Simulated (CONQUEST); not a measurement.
Single-point calculation at one volume of an equation of state of NbAl3

NbAl3 (8 atoms in the cell), computed with Kohn-Sham DFT of a periodic cell, PBE, PseudoDojo NC PBE, no spin polarisation (CONQUEST 1.3).

The structure derives from a Materials Project entry. It belongs to a series of runs on one base structure; here: volume scaled by 0.94.

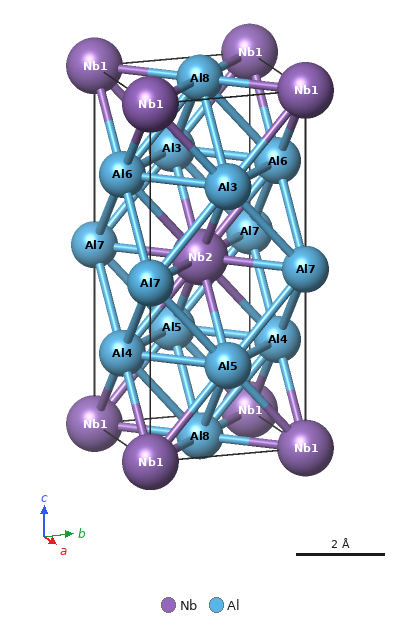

**Figure 1.** The structure (ball-and-stick view of the cell of the calculation, seen slightly off an axis; atoms are numbered from 1 in the order of the input).

The input:
```
IO.Title NbAl3
IO.Coordinates coords.dat
IO.FractionalAtomicCoords T
IO.Iprint 2
IO.Iprint_init 1
General.NumberOfSpecies 2
General.PseudopotentialType hamann
AtomMove.TypeOfRun static
AtomMove.FullStress T
Grid.PointsAlongX 36
Grid.PointsAlongY 36
Grid.PointsAlongZ 80
DM.SolutionMethod diagon
Diag.MPMesh T
Diag.GammaCentred T
Diag.MPMeshX 7
Diag.MPMeshY 7
Diag.MPMeshZ 3
Diag.kT 0.00183747
minE.SCTolerance 1e-6
SC.MaxIters 100
IO.AtomChargeOutput T
%block ChemicalSpeciesLabel
1 92.910 Nb
2 26.980 Al
%endblock
```

Run on 1 thread of Intel Xeon (Sapphire Rapids), 16 GiB of memory available, shared host.

Run as:
```bash
OMP_NUM_THREADS=1 Conquest
```

The program's output:
```
Simulation cell dimensions:     7.0972 a0 x     7.0972 a0 x    15.8919 a0

      Atomic coordinates (a0)
         Atom         X         Y         Z  Species
            1    0.0000    0.0000    0.0000        1
            2    3.5486    3.5486    7.9460        1
            3    0.0000    3.5486   11.9190        2
            4    3.5486    0.0000    3.9730        2
            5    0.0000    3.5486    3.9730        2
            6    3.5486    0.0000   11.9190        2
            7    0.0000    0.0000    7.9460        2
            8    3.5486    3.5486    0.0000        2

         Monkhorst-Pack mesh:   7 x   7 x   3 gamma-centred
        This calculation includes non-local pseudopotentials,
         with a maximum core radius of      8.30698119

    Job title: NbAl3
    Job to be run: static calculation

    Ground state search:
      Support functions represented with PAO basis
      1:1 PAO to SF mapping
      Non-spin-polarised electrons
      Solving for the K matrix using diagonalisation
      Using Fermi-Dirac smearing

    Integration grid size:     36 x   36 x   80

    Integration grid spacing:  0.197 a0 x 0.197 a0 x 0.199 a0

    Number of species:  2
    --------------------------------------------------------
    |   #  mass (au)  Charge (e)  SF Rad (a0)  NSF  Label  |
    --------------------------------------------------------
    |   1     92.910      13.000        8.542   19  Nb     |
    |   2     26.980       3.000        8.542   13  Al     |
    --------------------------------------------------------
          SCF tolerance:                 0.00000100
          SCF iterations:               100

    The functional used will be GGA PBE96

           radial cut-off to be used is taken to be max PAO cut-off radius for this species:    8.306981

           greatest ang. mom. for making density from PAOs:  2

           radial cut-off to be used is taken to be max PAO cut-off radius for this species:    8.237094

           greatest ang. mom. for making density from PAOs:  2
    Minimum blocs/proc is     1620. Maximum blocs/proc is     1620
    set_atom_dens: In set_atomic_density, electrons :      44.000000000000
 matrix_size & matrix_size_padH =          116         116

    Screened ion int: energy:     -97.646098369760 Ha

    new_SC_potl: Starting.  Tolerance:  0.10000E-05

    PulayMixSC: Starting Pulay mixing, A_up =  0.500 A_dn =  0.500
    PulayMixSC: Spin non-polarised calculation.
          Harris-Foulkes Energy            :      -138.598461970127204 Ha
          GroundState Energy (E-(1/2)TS)   :      -138.598571850517345 Ha
          Free Energy (E-TS)               :      -138.598681730907487 Ha
          DFT Total Energy                 :      -138.393640413515215 Ha
          Total number of electrons        :        44.000000000001251
    PulayMixSC: Pulay iteration     1 residual:              0.40041E-02
          Harris-Foulkes Energy            :      -138.588936581255609 Ha
          GroundState Energy (E-(1/2)TS)   :      -138.589026581197686 Ha
          Free Energy (E-TS)               :      -138.589116581139734 Ha
          DFT Total Energy                 :      -138.353878417605500 Ha
          Total number of electrons        :        44.000036021473591
    PulayMixSC: Pulay iteration     2 residual:              0.33335E-02
          Harris-Foulkes Energy            :      -138.539392687742463 Ha
          GroundState Energy (E-(1/2)TS)   :      -138.539529550268298 Ha
          Free Energy (E-TS)               :      -138.539666412794162 Ha
          DFT Total Energy                 :      -138.525212082886696 Ha
          Total number of electrons        :        44.000052347073442
    PulayMixSC: Pulay iteration     3 residual:              0.11498E-02
          Harris-Foulkes Energy            :      -138.535216763558310 Ha
          GroundState Energy (E-(1/2)TS)   :      -138.535372570375614 Ha
          Free Energy (E-TS)               :      -138.535528377192918 Ha
          DFT Total Energy                 :      -138.534711724448528 Ha
          Total number of electrons        :        44.000082795446723
    PulayMixSC: Pulay iteration     4 residual:              0.19231E-03
          Harris-Foulkes Energy            :      -138.535092609776768 Ha
          GroundState Energy (E-(1/2)TS)   :      -138.535245194997316 Ha
          Free Energy (E-TS)               :      -138.535397780217892 Ha
          DFT Total Energy                 :      -138.535063146329179 Ha
          Total number of electrons        :        44.000085861565829
    PulayMixSC: Pulay iteration     5 residual:              0.37806E-04
          Harris-Foulkes Energy            :      -138.535084641939733 Ha
          GroundState Energy (E-(1/2)TS)   :      -138.535237409723038 Ha
          Free Energy (E-TS)               :      -138.535390177506343 Ha
          DFT Total Energy                 :      -138.535084619969666 Ha
          Total number of electrons        :        44.000087257811622
    PulayMixSC: Pulay iteration     6 residual:              0.18391E-05
          Harris-Foulkes Energy            :      -138.535085057526089 Ha
          GroundState Energy (E-(1/2)TS)   :      -138.535237825237061 Ha
          Free Energy (E-TS)               :      -138.535390592948033 Ha
          DFT Total Energy                 :      -138.535085050310158 Ha
          Total number of electrons        :        44.000086103983804
    PulayMixSC: Pulay iteration     7 residual:              0.78274E-06
    PulayMixSC: Reached SCF tolerance of  0.78274E-06 after      7 iterations
      | Number of electrons      =        44.000086
      |* band energy as 2Tr[K.H] =       -36.136834086522164 Ha
      |  screened ion-ion energy =       -97.646098369760210 Ha
      |  Ha correction           =         1.508457602958234 Ha
      |  XC correction           =        -6.260585177904336 Ha
      | GS Energy as E-(1/2)TS   =      -138.535237825237061 Ha
      | Free Energy as E-TS      =      -138.535390592948033 Ha
      |* Harris-Foulkes energy   =      -138.535085057526089 Ha
      |* DFT total energy        =      -138.535085050310158 Ha
      |  estimated accuracy      =        -0.000000007215931 Ha

    force: Forces on atoms (Ha/a0)
    force:  Atom   X              Y              Z
    force:     1   0.0000000000  -0.0000000000  -0.0000000000
    force:     2  -0.0000000000  -0.0000000000   0.0000000000
    force:     3   0.0000000000  -0.0000000000   0.0000000000
    force:     4  -0.0000000000  -0.0000000000  -0.0000000000
    force:     5  -0.0000000000  -0.0000000000  -0.0000000000
    force:     6  -0.0000000000  -0.0000000000   0.0000000000
    force:     7   0.0000000000   0.0000000000   0.0000000000
    force:     8   0.0000000000  -0.0000000000  -0.0000000000

    force: Maximum force :        0.00000000(Ha/a0) on atom         5 in z direction
    force: Force Residual:        0.00000000 Ha/a0
    force: Total stress:        -10.75540399     0.00000000     0.00000000 GPa
                             0.00000000   -10.75540399     0.00000000
                            -0.00000000     0.00000000   -11.68673965
    force: Average pressure:     11.06584921 GPa

    force: Finished force
    get_E_and_F: Change in energy during last step of electronic optimisation: -0.41559E-06

    BIBLIOGRAPHY: Please consider citing the following references in the conquest.bib file

    CONQUEST:         Bowler2002pt, Miyazaki2004, Nakata2020
    Basis:            Bowler2019
    DM:               Bowler:2006xr
    Pseudopotentials: Hamann2013, Bowler2019
    XC functional:    Perdew1996
```

File coords.dat:
```
    7.0972438074     0.0000000000     0.0000000000
    0.0000000000     7.0972438074     0.0000000000
    0.0000000000     0.0000000000    15.8919343162
8
  0.0000000000   0.0000000000   0.0000000000 1 T T T
  0.5000000000   0.5000000000   0.5000000000 1 T T T
  0.0000000000   0.5000000000   0.7500000000 2 T T T
  0.5000000000   0.0000000000   0.2500000000 2 T T T
  0.0000000000   0.5000000000   0.2500000000 2 T T T
  0.5000000000   0.0000000000   0.7500000000 2 T T T
  0.0000000000   0.0000000000   0.5000000000 2 T T T
  0.5000000000   0.5000000000   0.0000000000 2 T T T
```

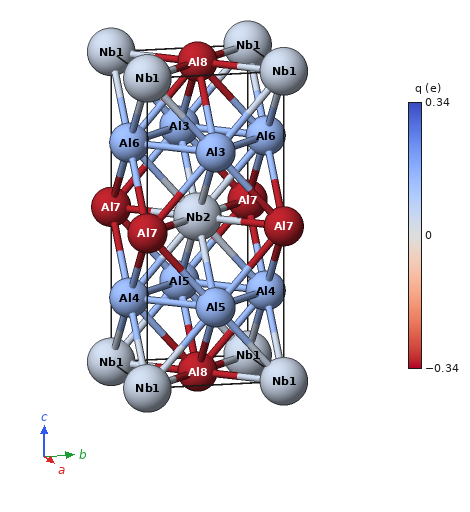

**Figure 2.** Mulliken charges, as the colour of each atom (ball-and-stick view of the cell of the calculation, seen slightly off an axis; atoms are numbered from 1 in the order of the input). By element: Nb +0.04 and Al −0.32 to +0.14 e.

Summary:

- outcome: converged
- space group (tolerance 0.01 Å): I4/mmm (139)
- electrons treated: 44
- free energy: −3769.7400 eV
- Fermi energy: −6.638 eV
- gap on the k-point mesh: none (metallic)
- pressure: 11.07 GPa
- largest force (length of the vector): under 0.001 eV/Å
- wall time: 2 min
- peak memory: 1.5 GiB

The cell is under a pressure of 11.1 GPa at this level, so it is not at its volume of zero pressure.
